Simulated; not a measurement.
```
Al Si
1.0
     0.00000    5.47009   -5.47009
     5.47009    5.47009    0.00000
     5.47009    0.00000   -5.47009
Al Si
1 15
Direct
  0.37500 0.37500 0.37500
  0.37320 0.87680 0.37320
  0.87680 0.37320 0.37320
  0.87680 0.87680 0.37320
  0.37320 0.37320 0.87680
  0.37320 0.87680 0.87680
  0.87680 0.37320 0.87680
  0.87500 0.87500 0.87500
  0.50487 0.50487 0.98539
  0.50222 0.99926 0.99926
  0.99926 0.50222 0.99926
  0.99926 0.99926 0.99926
  0.50487 0.50487 0.50487
  0.50487 0.98539 0.50487
  0.98539 0.50487 0.50487
  0.99926 0.99926 0.50222
```

These are results of an electronic-structure code, DFT PBE, scalar-relativistic, plane waves, PAW, not measurements.

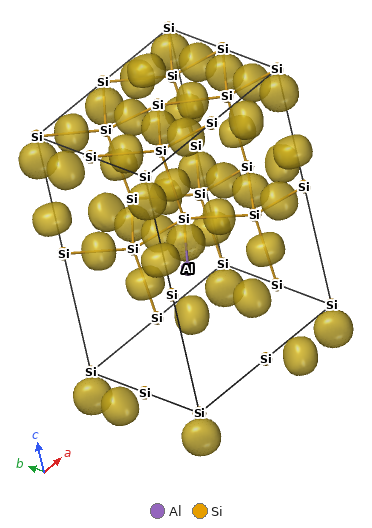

AlSi15 (cell charge +1, with a compensating background) (cell with a defect). Isosurface of the ELF at 0.85 (yellow), seen slightly off an axis. Only the valence region is drawn (cores and ρ < 0.01 e/Å³ removed). Sticks mark near contacts.

> Describe the localisation domains.

At this value the surface marks out four regions between bonded Al–Si atoms and 28 regions between bonded Si–Si atoms, counted in one cell of 16 atoms. Any copies at cell faces, edges or corners count once. Profiles from the grid: Si–Si (2.35 Å): the ELF peaks at about 0.95 between the atoms. Al–Si (2.46 Å): the ELF peaks at about 0.95 between the atoms.

> Does the calculation give a band gap?

It has no gap at the Fermi level in this calculation.

The PBE relaxation behind this (16 atoms in its input) needed 12 s of wall time on 4 threads of Arm Neoverse V1, with a peak memory of 0.69 GiB. The command was `dft run input.yaml --threads 4 --pin off --max-ram 10240MiB --backend cpu --events-out ev --progress --plain --runs-dir out`. The host was shared, and the program was a development build.
